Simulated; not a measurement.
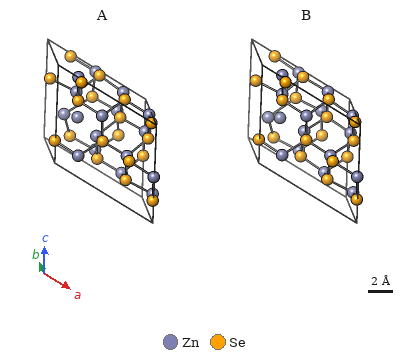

Two geometries of a defect cell of composition Zn17Se15 (cell charge −2), drawn at one scale. One is the start of a relaxation, the other its converged end. Style: ball-and-stick. Shown: the cell of the calculation (origin shifted), from a free direction.

The calculation used DFT PBE, scalar-relativistic, plane waves, PAW. Settings: plane-wave cutoff 420 eV; k-point mesh 2 × 2 × 2; occupations gaussian; smearing width 0.01 eV; mesh shifted by (0.5, 0.5, 0.5); no spin polarisation; atoms relaxed in a fixed cell; force threshold 0.025 eV/Å; at most 45 steps.

> Which geometry has the lower energy?

Structure A is the relaxed one. Case: Zn on a Se site (c), charge -2, atoms relaxed at the host's cell. The largest move is that of a Zn atom, 0.53 Å roughly along [−2 −2 −3]. Largest moves by element: Zn 0.53 Å, Se 0.23 Å. The lattice vectors keep their values. Near-neighbour distances that change, for instance: Se–Zn 2.457 → 2.746 Å, Se–Zn 2.454 → 2.627 Å, Se–Zn 2.491 → 2.626 Å, Zn–Zn 2.427 → 2.309 Å. Bond angles that change, for instance: Zn–Se–Zn 107.7° → 97.2°, Se–Zn–Se 116.1° → 105.7°, Se–Zn–Se 106.8° → 117.1°. Over 16 accepted moves (19 points after the start) the energy falls by 0.256 eV per cell of the calculation. Largest force component: 0.66 eV/Å at the start, 0.003 eV/Å at the end. The line search rejected the trial step at point 9 of the run, counted from 0. 2 steps only repeated the SCF at the same geometry. The forces were under the threshold at step 5 (counted from 0), but the run went on from there. Cost: 9.8 min on 4 threads of Intel(R) Xeon(R) Platinum 8259CL CPU @ 2.50GHz (Skylake/Cascade Lake), with other jobs on the host, peak memory 3.8 GiB.

Limits of the set-up: the cell is charged, on a uniform background, and energies carry no finite-size correction.
